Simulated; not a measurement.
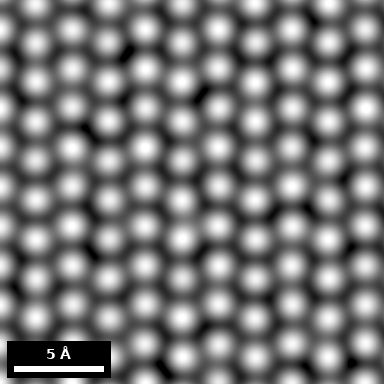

An image along [100] of one of the structures below (computed or model cells, partly hypothetical, each in its standard cell). Simulated incoherent Z contrast: every atom adds Z^1.6 spread by a probe of 1.30 Å full width; channelling and multiple scattering are left out. The probe carries 25 % of its weight in a tail 2.5 times as wide. The display is stretched by a gamma of 0.65; percentages refer to the linear signal. The speckle of an amorphous layer was added.

A. V
Space group Fm-3m (No. 225). a = 3.855 Å, b = 3.855 Å, c = 3.855 Å, α = 90.00°, β = 90.00°, γ = 90.00°
```json
{"atom": "V", "site": "4a", "symmetry": "m-3m", "x": "0.0000", "y": "0.0000", "z": "0.0000"}
```

B. Co
Space group Fd-3m:1 (No. 227). a = 4.790 Å, b = 4.790 Å, c = 4.790 Å, α = 90.00°, β = 90.00°, γ = 90.00°
```csv
atom,site,symmetry,x,y,z
Co,8b,-43m,0.2500,0.2500,0.7500
```

C. Co
Space group P6_3/mmc (No. 194). a = 2.533 Å, b = 2.533 Å, c = 4.083 Å, α = 90.00°, β = 90.00°, γ = 120.00°
```csv
atom,site,symmetry,x,y,z
Co,2c,-6m2,0.3333,0.6667,0.2500
```

D. Co
Space group P6/mmm (No. 191). a = 3.941 Å, b = 3.941 Å, c = 2.417 Å, α = 90.00°, β = 90.00°, γ = 120.00°
```
atom  site  symmetry       x       y       z
  Co    1a     6/mmm  0.0000  0.0000  0.0000
  Co    2d      -6m2  0.3333  0.6667  0.5000
```

Which of them gives this image?

C, Co. Along [100] the projected cells are A 1.93 × 1.93 Å, 90°; B 1.69 × 1.69 Å, 90°; C 2.19 × 4.08 Å, 90°; D 2.42 × 3.41 Å, 90°. The image repeats as C does.

Structure C: the end point of a relaxation with DFT, BLYP, plane waves (420 eV) with PAW, scalar-relativistic.

Run times: 4 timed runs behind this needed 1.9 to 17 s of wall time each, on 2 to 4 threads (processor not recorded). Among them: BLYP relaxation, 17 s on 4 threads. The program was a development build.
